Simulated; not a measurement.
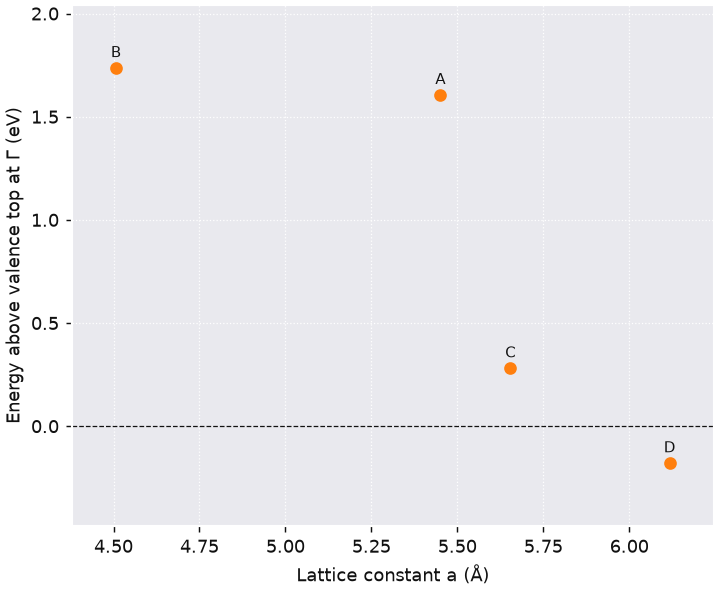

Lowest conduction level at Γ, counted from the valence-band top at Γ, for four zincblende crystals against the lattice constant, each in its database cell. A negative value at Γ means that the s-like level, then filled, lies under the p-like triplet: the bands are inverted and there is no gap. All by LAPW with LDA, without spin-orbit coupling, no moments; potentials: all-electron LAPW.

### Which letter is which compound? They are GaAs, GaP, GaSb and GaN.

A is GaP; B is GaN; C is GaAs; D is GaSb.

### How does the value at Γ change from N to Sb?

GaN 1.74, GaP 1.61, GaAs 0.28 and GaSb −0.18 eV: it falls at each step to the heavier element.

```
compound  a (Å)    k mesh  Γ (eV)  smallest gap found (eV)
     GaN  4.507  10×10×10    1.74                     1.74
     GaP  5.451  12×12×12    1.61                     1.44
    GaAs  5.654     8×8×8    0.28                     0.28
    GaSb  6.118     8×8×8   −0.18                     none
```

Spin-orbit coupling is left out, which matters for Sb and As. LDA, GGA and most meta-GGA functionals understate gaps. The usual form of GaN is wurtzite. GaP: measured GaP has its conduction bottom near X; the order of its valleys hangs on the functional and the volume. Measured GaSb has a positive gap at its own volume; this functional understates it. The cells aren't all at rest for this functional, so they lie at different pressures. In GaP the smallest gap lies off the points plotted.

Time and hardware: 4 timed runs behind this (inputs of 2 atoms) took 17 to 30 s of wall time each, on one thread of various Arm Neoverse and Intel Xeon processors (where recorded). For example: LDA band structure (2 runs), 17 to 21 s each; LDA single point, 26 s. This isn't a like-for-like benchmark. Some hosts were shared with other jobs. The program was a development build.
